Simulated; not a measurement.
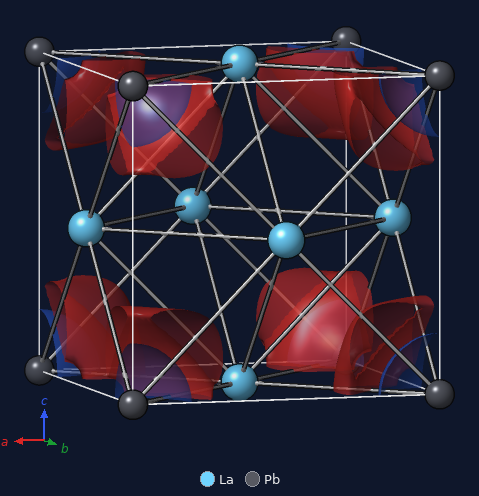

*La₃Pb. Density of the crystal less the densities of its Pb sublattice and of the rest (La), each computed alone with the atoms in place (the rest without spin, the Pb sublattice without): red surfaces at +0.02 and blue ones at −0.02 e/Å³, in the conventional cell seen at an oblique angle (the regions close to the nuclei are left out). Cores are masked to 1.0 Å (La) and 0.9 Å (Pb).*

Space group Pm-3m. The cell comes from a database of computed structures, not from a measurement.

Computed with DFT PBE, scalar-relativistic, plane waves, PAW.

In a PAW calculation such maps are meaningful between the atoms, not at the nuclei.

```yaml
crystal:
  lattice:
    - [5.07332, 0.00000, 0.00000]
    - [0.00000, 5.07332, 0.00000]
    - [0.00000, 0.00000, 5.07332]
  atoms:
    - { symbol: La, position: [0.50000, 0.50000, 0.00000] }
    - { symbol: La, position: [0.50000, 0.00000, 0.50000] }
    - { symbol: La, position: [0.00000, 0.50000, 0.50000] }
    - { symbol: Pb, position: [0.00000, 0.00000, 0.00000] }
```

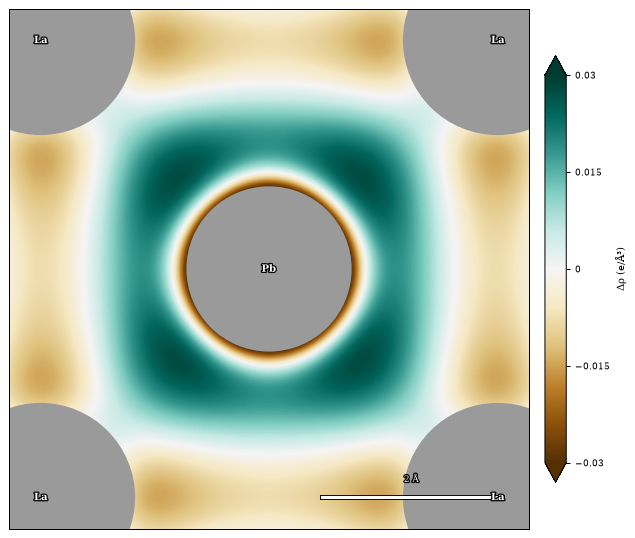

Also shown: a map on the (100) plane of the conventional cell, with grey discs over the atomic cores.

Question: How does charge move when the Pb sublattice is put in?

Answer: Over the whole cell, outside the masked cores, the largest gain, 0.03 e/Å³, lies 1.5 Å from a lead nucleus, and the largest loss lies at the edge of the masked core of Pb.
- About 0.6 e is rearranged for each Pb atom.
- By Bader's partition Pb carries −1.53 e, so it takes electrons from the rest. Among metals such charges hang on how the charge between the atoms is shared out.

Question: What is E(crystal) − E(Pb sublattice) − E(rest) for each Pb atom?

Answer: E(crystal) − E(Pb sublattice) − E(rest) is −5.7 eV for each Pb atom (negative: bound). The references are the frozen sublattices, not the elements, so this isn't a formation energy. A moment in a sublattice run without spin would make it less negative.

Run times: 23 s (whole crystal), 13 s (the rest) and 4.2 s (sublattice Pb), on 1 thread of Intel(R) Xeon(R) Platinum 8559C (Emerald Rapids), on a shared host.
